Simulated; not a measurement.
# Run report: Ge, band-structure calculation

The run: band-structure calculation of Ge (12 atoms in the cell). Method and program: DFT r2SCAN, scalar-relativistic, plane waves, PAW, no spin polarisation.

The structure derives from an entry of the Crystallography Open Database. Figures and captions count atoms from 1; the log counts them from 0 in places.

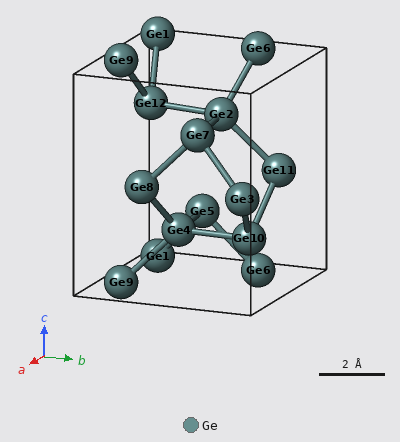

*The input geometry (ball-and-stick view of the cell of the calculation, seen slightly off an axis; atoms are numbered from 1 in the order of the input). An atom can appear more than once, as a periodic image.*

Near neighbours in the periodic cell (some may lie outside the picture): Ge has 4 Ge at 2.48 to 2.51 Å.

### The input
```yaml
crystal:
  lattice:
    - [5.9485817736, 0.0, 0.0]
    - [0.0, 5.9485817736, 0.0]
    - [0.0, 0.0, 7.0893631428]
  atoms:
    - { symbol: Ge, position: [0.0844686895, 0.0844686895, 0.0] }
    - { symbol: Ge, position: [0.4155313105, 0.5844686895, 0.75] }
    - { symbol: Ge, position: [0.9155313105, 0.9155313105, 0.5] }
    - { symbol: Ge, position: [0.5844686895, 0.4155313105, 0.25] }
    - { symbol: Ge, position: [0.1692033319, 0.3728100964, 0.2442841429] }
    - { symbol: Ge, position: [0.1271899036, 0.6692033319, -0.0057158571] }
    - { symbol: Ge, position: [0.8307966681, 0.6271899036, 0.7442841429] }
    - { symbol: Ge, position: [0.8728100964, 0.3307966681, 0.4942841429] }
    - { symbol: Ge, position: [0.6692033319, 0.1271899036, 0.0057158571] }
    - { symbol: Ge, position: [0.6271899036, 0.8307966681, 0.2557158571] }
    - { symbol: Ge, position: [0.3307966681, 0.8728100964, 0.5057158571] }
    - { symbol: Ge, position: [0.3728100964, 0.1692033319, 0.7557158571] }
basis:
  ecutwfc: 500
kpoints:
  mp_grid: { grid: [6, 6, 4] }
  band_path:
    path:
      - [[0.0, 0.0, 0.0], [0.0, 0.5, 0.0], [0.5, 0.5, 0.0], [0.0, 0.0, 0.0], [0.0, 0.0, 0.5], [0.0, 0.5, 0.5], [0.5, 0.5, 0.5], [0.0, 0.0, 0.5]]
      - [[0.0, 0.5, 0.0], [0.0, 0.5, 0.5]]
      - [[0.5, 0.5, 0.0], [0.5, 0.5, 0.5]]
    npoints: 10
hamiltonian:
  xc: r2scan
scf:
  occupations: { method: gaussian, width: 0.02 }
  n_extra_bands: 30
output:
  forces: true
  stress: true
  eigenvalues: true
  populations: true
  dos: { projected: true, de: 0.02, nscf_kmesh: { grid: [9, 9, 6] } }
  bader: false
  write_density: true
  write_potential: true
  elf: true
  volumetric_format: npy
```

Run on 4 threads of Intel Xeon @ 2.50GHz (Skylake/Cascade Lake), 189 GiB of memory available, shared host.

Run as:
```bash
dft run input.yaml --threads 4 --pin off --max-ram 10240MiB --backend cpu --events-out ev --progress --plain --runs-dir out
```

### The program's output
```
scf.n_extra_bands = 30 over 84 filled bands (N_el = 168.0): the run solves 114 bands
Engine: dft, x86_64-unknown-linux-gnu
Pseudopotentials: kind: paw
Pseudopotential: Ge, paw, valence charge 14, recommended cutoff 500 eV (meta_gga), Ge.paw
Functional definition: r2SCAN
  parameter k0 = 0.174
  parameter k1 = 0.065
  parameter a1 = 4.9479
  exchange = r2scan_x(k0 = k0, k1 = k1, a1 = a1)
  correlation = r2scan_c
Crystal: 12 atoms, lattice volume = 250.862 Å³
Basis set: ecut = 500 eV, 6349 PW (Γ), exchange–correlation on 180×180×216 points (64 copies of the dense FFT grid, shifted against one another)
Bands: 114, of which v1, the nominal top of the filled ones, is band 84 counted from 1 (83 counted from 0)
Symmetry: 8 space group operations
Space group: P43212 (ITA 96), of the structure as read, at distance tolerance 6.3e-5 Å
k-points: 30 of 144 (time reversal used)
Non-local potential: Ge, projectors of the file, l = 0: 2, l = 1: 2, l = 2: 3, l = 3: 1
PAW form: soft (Blöchl's): semilocal exchange-correlation on the pseudo side does not see the compensation charge
PAW frozen core: Ge, regenerated for the run's functional (the file was generated under x = pbe(κ = 0.804, μ = 0.2195149727645171), c = pbe(β = 0.06672455060314922))
PAW one-centre angular grid: Ge, 590 points (default); XC on 160 Gauss nodes
Initial density: superposition of atomic densities (neutral atoms: chi_scale 0, normalization atom), corrected by the library's trained network
Initial wavefunctions: pseudopotential atomic-orbital guess
Functional: x = r2scan, c = r2scan; τ floored in thin density (d = 2e-4 eV/Å³)
SCF iter   1: F=—  HF=-51632.661416 eV  |F-HF|=—  |Δ(HF+E_count)|=         —  Δρ=7.83e-3  dr2=6.51e-2  dr2_τ=2.22e-2  ethr=1.77e-3  ⟨swp⟩=6.0  Hψ=12862  notcnv=0  defer=74
preconditioner: auto → Resta (q_TF=auto, 2.552 Å⁻¹)  ε∞=2.4  [insulator: Δε(μ)=0.702 eV  Ē_g=25.369 eV  σ=0.020 eV  W_gap=1.00  n_scr=80 (ndim 8)  ℏωp=30.4 eV  f_vac=0.000  D(μ)=0.00/eV (n_scr^D=0)  ε∞_Penn≈2.4]
SCF iter   2: F=—  HF=-51632.742854 eV  |F-HF|=—  |Δ(HF+E_count)|=   8.14e-2  Δρ=2.80e-3  dr2=1.23e-2  dr2_τ=1.86e-4  ethr=3.88e-5  ⟨swp⟩=2.0  Hψ=6646  notcnv=0  defer=734
SCF iter   3: F=—  HF=-51632.745697 eV  |F-HF|=—  |Δ(HF+E_count)|=   2.84e-3  Δρ=1.82e-3  dr2=5.16e-3  dr2_τ=5.10e-5  ethr=7.34e-6  ⟨swp⟩=2.0  Hψ=5078  notcnv=0  defer=734
SCF iter   4: F=—  HF=-51632.747112 eV  |F-HF|=—  |Δ(HF+E_count)|=   1.41e-3  Δρ=7.78e-4  dr2=9.01e-4  dr2_τ=8.40e-6  ethr=3.07e-6  ⟨swp⟩=1.0  Hψ=2686  notcnv=0  defer=734
SCF iter   5: F=—  HF=-51632.747368 eV  |F-HF|=—  |Δ(HF+E_count)|=   2.57e-4  Δρ=1.65e-4  dr2=3.66e-5  dr2_τ=4.27e-7  ethr=5.36e-7  ⟨swp⟩=2.0  Hψ=3402  notcnv=0  defer=734
SCF iter   6: F=—  HF=-51632.747403 eV  |F-HF|=—  |Δ(HF+E_count)|=   3.50e-5  Δρ=2.23e-5  dr2=6.44e-7  dr2_τ=8.50e-9  ethr=2.18e-8  ⟨swp⟩=2.0  Hψ=3406  notcnv=0  defer=734
SCF iter   7: F=-51632.747404 eV  HF=-51632.747404 eV  |F-HF|=9.87e-8  |Δ(HF+E_count)|=   4.49e-7  Δρ=4.81e-6  dr2=6.05e-8  dr2_τ=4.51e-10  ethr=5.95e-11  ⟨swp⟩=13.9  Hψ=27323  notcnv=0
SCF 1 converged in 7 iterations: F = -51632.747404 eV  dr2 = 6.05e-8
  greatest PAW one-centre occupation: 0.998 electrons in one spin orbital (limit 2), on the Ge atom at site 0 (counted from 0), in its partial waves of l = 2
```

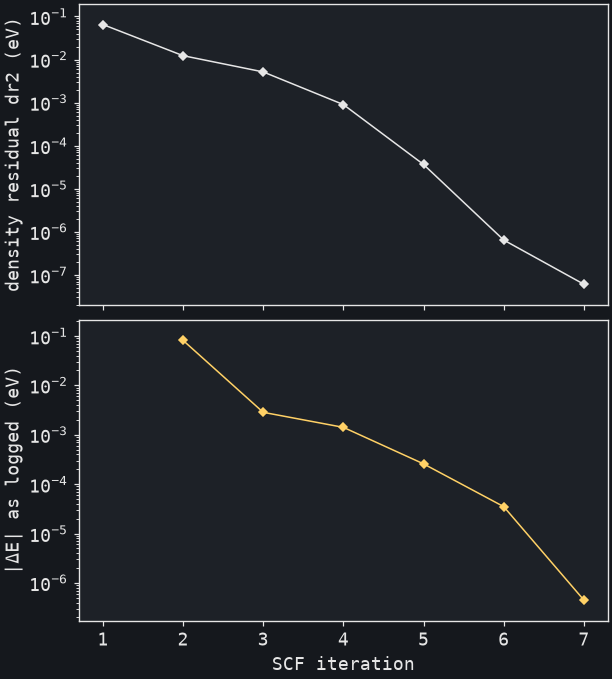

*Convergence of the self-consistent field: density residual dr2 and size of the energy change against the SCF iteration.*

The residual falls at every step.

```
NSCF: frozen V_eff on 93 k-points
NSCF: frozen V_eff on 60 k-points
SCF converged after 7 iterations
Free energy (F): -51632.747404 eV
Harris-Foulkes:  -51632.747404 eV  (|F-HF|=9.87e-8)
Internal energy: -51632.747404 eV  (E = F + TS)
E sigma→0 (E₀):  -51632.747404 eV
Fermi energy:    9.157012 eV
--- Per-component energies (eV) ---
  E_band       = -1737.160571
  E_kinetic    = 1329.859889
  E_local      = -28154.795223  (includes V_loc(G=0)·N_el)
  E_nonlocal   = 5032.099091
  E_hartree    = 12358.291521
  E_xc         = -828.923552
  E_vxc        = -813.853655  (∫ρ·V_xc dr)
  E_paw        = -24401.428126  (= ΣΔE_a)
  E_vpaw       = -3892.460736  (= ΣTr[D̂ρ^β])
  E_aug_tail   = 0.000205  (compensation charges beyond the density's cutoff)
  E_vtau       = 45.414319  (kinetic-family band-sum trace: ∫τ·v_τ [+ j·A + Jᵃ·Aᵃ] dr)
  E_ewald      = -16954.822017
  E_core_change = -13.029189  (= ΣΔE_core)
  E_smearing   = -0.000000  (= −TS)
  E_closure    = -0.000000  (closes the sum)
  Σ components = -51632.747404   (vs F -51632.747404, Δ=0.00e0)
--- Forces (eV/Å), atoms counted from 1 ---
  atom   1  Ge    -0.00109695    -0.00109695     0.00000000
  atom   2  Ge     0.00109695    -0.00109695     0.00000000
  atom   3  Ge     0.00109695     0.00109695    -0.00000000
  atom   4  Ge    -0.00109695     0.00109695    -0.00000000
  atom   5  Ge     0.00281596    -0.00080161     0.00031745
  atom   6  Ge     0.00080161     0.00281596     0.00031745
  atom   7  Ge    -0.00281596     0.00080161     0.00031745
  atom   8  Ge    -0.00080161    -0.00281596     0.00031745
  atom   9  Ge     0.00281596     0.00080161    -0.00031745
  atom  10  Ge     0.00080161    -0.00281596    -0.00031745
  atom  11  Ge    -0.00281596    -0.00080161    -0.00031745
  atom  12  Ge    -0.00080161     0.00281596    -0.00031745
  max |Σ_I F_I| component: 1.20e-16 eV/Å
--- Stress (GPa, compression-positive) ---
       -0.001956       0.000000       0.000000
        0.000000      -0.001956       0.000000
        0.000000      -0.000000       0.010168
  P = ⅓ Tr σ = 0.0021 GPa (0.021 kbar)
--- Band table (eV; the first three rows and the last of 30) ---
  k-point 0: bands = ["-16.1336", "-16.1043", "-16.1043", "-16.0896", "-16.0810", "-16.0810", "-16.0799", "-16.0663", "-16.0663", "-16.0585", "-16.0557", "-16.0555", "-16.0490", "-16.0297", "-16.0116", "-16.0099", "-16.0099", "-15.9881", "-15.9829", "-15.9829", "-15.9766", "-15.9762", "-15.9762", "-15.9737", "-15.9463", "-15.9446", "-15.9445", "-15.9445", "-15.9394", "-15.9156", "-15.9156", "-15.9065", "-15.8949", "-15.8941", "-15.8941", "-15.8795", "-15.8789", "-15.8789", "-15.8761", "-15.8728", "-15.8637", "-15.8428", "-15.8428", "-15.8396", "-15.8230", "-15.8230", "-15.8142", "-15.8142", "-15.8031", "-15.7967", "-15.7941", "-15.7856", "-15.7795", "-15.7758", "-15.7756", "-15.7756", "-15.7629", "-15.7284", "-15.7284", "-15.7136", "-4.1394", "-1.6982", "-1.6982", "-0.7606", "-0.0299", "-0.0078", "-0.0078", "2.2943", "2.7229", "2.7229", "2.8353", "3.4152", "4.8480", "5.0485", "5.0485", "5.5528", "5.5809", "6.0522", "6.0522", "6.8840", "7.7613", "7.8177", "7.8177", "8.5285", "10.5252", "10.7620", "10.7620", "11.7429", "12.6969", "12.7727", "12.7946", "13.1782", "13.3592", "13.3592", "13.9480", "13.9480", "14.9071", "15.1507", "15.5904", "15.5904", "15.8741", "16.3283", "16.5927", "16.5927", "16.6387", "17.1036", "17.1036", "17.2500", "17.7987", "17.9333", "17.9333", "18.5422", "18.8030", "18.9525"]
  k-point 1: bands = ["-16.1326", "-16.1180", "-16.0915", "-16.0878", "-16.0801", "-16.0792", "-16.0788", "-16.0697", "-16.0663", "-16.0648", "-16.0620", "-16.0604", "-16.0328", "-16.0219", "-16.0095", "-16.0081", "-16.0071", "-15.9958", "-15.9874", "-15.9873", "-15.9796", "-15.9716", "-15.9716", "-15.9685", "-15.9555", "-15.9538", "-15.9438", "-15.9383", "-15.9304", "-15.9243", "-15.9121", "-15.9104", "-15.9027", "-15.8975", "-15.8860", "-15.8853", "-15.8845", "-15.8771", "-15.8758", "-15.8699", "-15.8540", "-15.8462", "-15.8398", "-15.8396", "-15.8238", "-15.8157", "-15.8150", "-15.8080", "-15.8070", "-15.8005", "-15.7997", "-15.7908", "-15.7814", "-15.7780", "-15.7711", "-15.7638", "-15.7631", "-15.7380", "-15.7216", "-15.7147", "-3.9709", "-2.6837", "-0.7406", "-0.7089", "-0.3703", "0.0213", "0.6017", "1.6729", "2.2232", "2.9586", "3.2145", "3.3502", "4.2236", "4.4661", "5.8604", "5.8995", "6.1922", "6.3402", "6.5054", "6.7245", "7.4518", "7.7784", "7.8582", "7.9507", "10.9594", "11.0702", "11.2683", "11.4454", "11.6311", "11.6847", "11.9533", "12.3595", "13.2285", "13.9604", "14.5534", "14.7149", "15.2068", "15.3571", "15.4670", "15.5982", "15.6607", "15.9402", "16.3450", "16.3553", "16.8124", "17.0652", "17.4590", "17.6847", "17.7121", "17.7191", "18.5758", "18.5986", "19.1553", "19.3107"]
  k-point 2: bands = ["-16.1280", "-16.1280", "-16.0857", "-16.0857", "-16.0786", "-16.0786", "-16.0736", "-16.0736", "-16.0684", "-16.0684", "-16.0657", "-16.0657", "-16.0118", "-16.0118", "-16.0100", "-16.0100", "-16.0047", "-16.0047", "-15.9942", "-15.9942", "-15.9774", "-15.9774", "-15.9656", "-15.9656", "-15.9563", "-15.9563", "-15.9358", "-15.9358", "-15.9320", "-15.9320", "-15.9126", "-15.9126", "-15.9057", "-15.9057", "-15.8878", "-15.8878", "-15.8804", "-15.8804", "-15.8689", "-15.8689", "-15.8478", "-15.8478", "-15.8399", "-15.8399", "-15.8147", "-15.8147", "-15.8102", "-15.8102", "-15.8081", "-15.8081", "-15.7993", "-15.7993", "-15.7794", "-15.7794", "-15.7659", "-15.7659", "-15.7501", "-15.7501", "-15.7174", "-15.7174", "-3.4740", "-3.4740", "-0.5755", "-0.5755", "-0.0853", "-0.0853", "1.0732", "1.0732", "2.4551", "2.4551", "3.2979", "3.2979", "4.1558", "4.1558", "5.9706", "5.9706", "6.6399", "6.6399", "6.9273", "6.9273", "7.5925", "7.5925", "8.0047", "8.0047", "9.9215", "9.9215", "10.7448", "10.7448", "12.4468", "12.4468", "12.5849", "12.5849", "13.6372", "13.6372", "13.8759", "13.8759", "14.9314", "14.9314", "14.9530", "14.9530", "16.3702", "16.3702", "16.8543", "16.8543", "17.1989", "17.1989", "17.4224", "17.4224", "17.9305", "17.9305", "18.9090", "18.9090", "19.7473", "19.7473"]
  k-point 29: bands = ["-16.1123", "-16.1123", "-16.1123", "-16.1123", "-16.0775", "-16.0775", "-16.0775", "-16.0775", "-16.0397", "-16.0397", "-16.0397", "-16.0397", "-16.0240", "-16.0240", "-16.0240", "-16.0240", "-15.9892", "-15.9892", "-15.9892", "-15.9892", "-15.9729", "-15.9729", "-15.9729", "-15.9729", "-15.9479", "-15.9479", "-15.9479", "-15.9479", "-15.9198", "-15.9198", "-15.9198", "-15.9198", "-15.8915", "-15.8915", "-15.8915", "-15.8915", "-15.8650", "-15.8650", "-15.8650", "-15.8650", "-15.8459", "-15.8459", "-15.8459", "-15.8459", "-15.8235", "-15.8235", "-15.8235", "-15.8235", "-15.7964", "-15.7964", "-15.7964", "-15.7964", "-15.7850", "-15.7850", "-15.7850", "-15.7850", "-15.7475", "-15.7475", "-15.7475", "-15.7475", "-1.9703", "-1.9703", "-1.9703", "-1.9703", "-0.7876", "-0.7876", "-0.7876", "-0.7876", "4.1042", "4.1042", "4.1042", "4.1042", "6.0242", "6.0242", "6.0242", "6.0242", "7.3949", "7.3949", "7.3949", "7.3949", "7.7003", "7.7003", "7.7003", "7.7003", "10.3790", "10.3790", "10.3790", "10.3790", "11.1110", "11.1110", "11.1110", "11.1110", "13.1703", "13.1703", "13.1703", "13.1703", "14.4496", "14.4496", "14.4496", "14.4496", "15.5624", "15.5624", "15.5624", "15.5624", "16.8331", "16.8331", "16.8331", "16.8331", "18.7527", "18.7527", "18.7527", "18.7527", "19.8202", "19.8202"]
--- Löwdin populations: 12 sites ---
  site symbol       q [e]
     0     Ge     13.9727
     1     Ge     13.9727
     2     Ge     13.9727
     3     Ge     13.9727
     4     Ge     13.9809
     5     Ge     13.9809
     6     Ge     13.9809
     7     Ge     13.9809
     8     Ge     13.9809
     9     Ge     13.9809
    10     Ge     13.9809
    11     Ge     13.9809
  spilling = 0.001560 (of n_electrons = 168.000000)
```

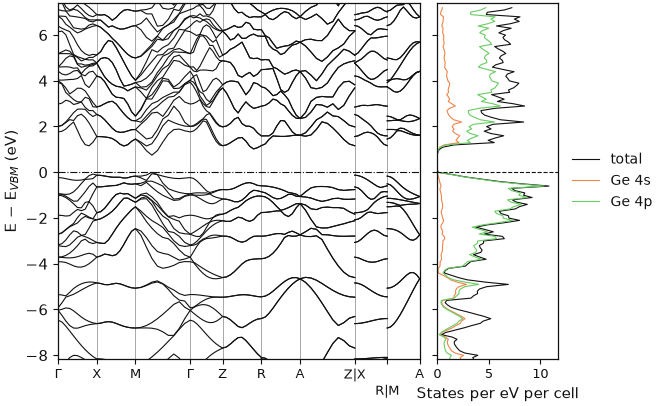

*Band structure along Γ–X–M–Γ–Z–R–A–Z|X–R|M–A and density of states (projected on Löwdin-orthogonalised atomic shells), with energies from the valence-band top.*

There is a gap of 0.74 eV on this path, direct, at between M and Γ.

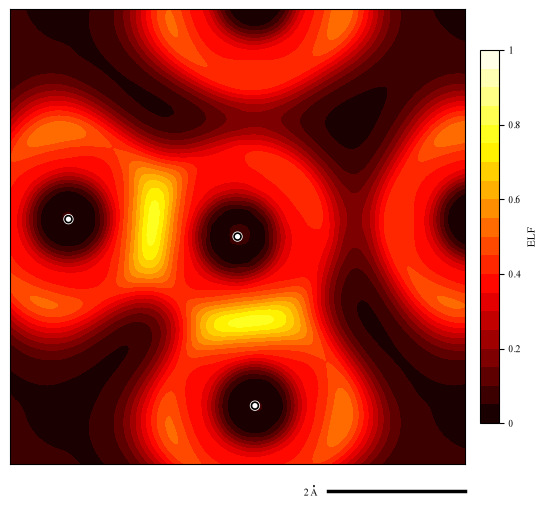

*ELF on the (001) plane of the conventional cell. Circles mark the nuclei in the plane (Ge).*

Atoms in the plane: Ge. Ge–Ge (2.48 Å): the ELF peaks at about 0.75 between the atoms (a covalent bond). The plotted fields are those of the smooth pseudo-waves, so they aren't physical inside the PAW spheres.

### Key numbers

```json
{"quantity": "outcome", "value": "converged"}
{"quantity": "space group (tolerance 0.01 Å)", "value": "P4₃2₁2 (96)"}
{"quantity": "electrons treated", "value": "168"}
{"quantity": "free energy", "value": "−51632.7474 eV"}
{"quantity": "Fermi energy", "value": "9.157 eV"}
{"quantity": "gap on the k-point mesh", "value": "0.74 eV"}
{"quantity": "gap on the band path", "value": "0.74 eV"}
{"quantity": "pressure", "value": "0.00 GPa"}
{"quantity": "largest force (length of the vector)", "value": "0.003 eV/Å"}
{"quantity": "wall time", "value": "4.7 min (CPU time 18 min)"}
{"quantity": "peak memory", "value": "2.9 GiB"}
```
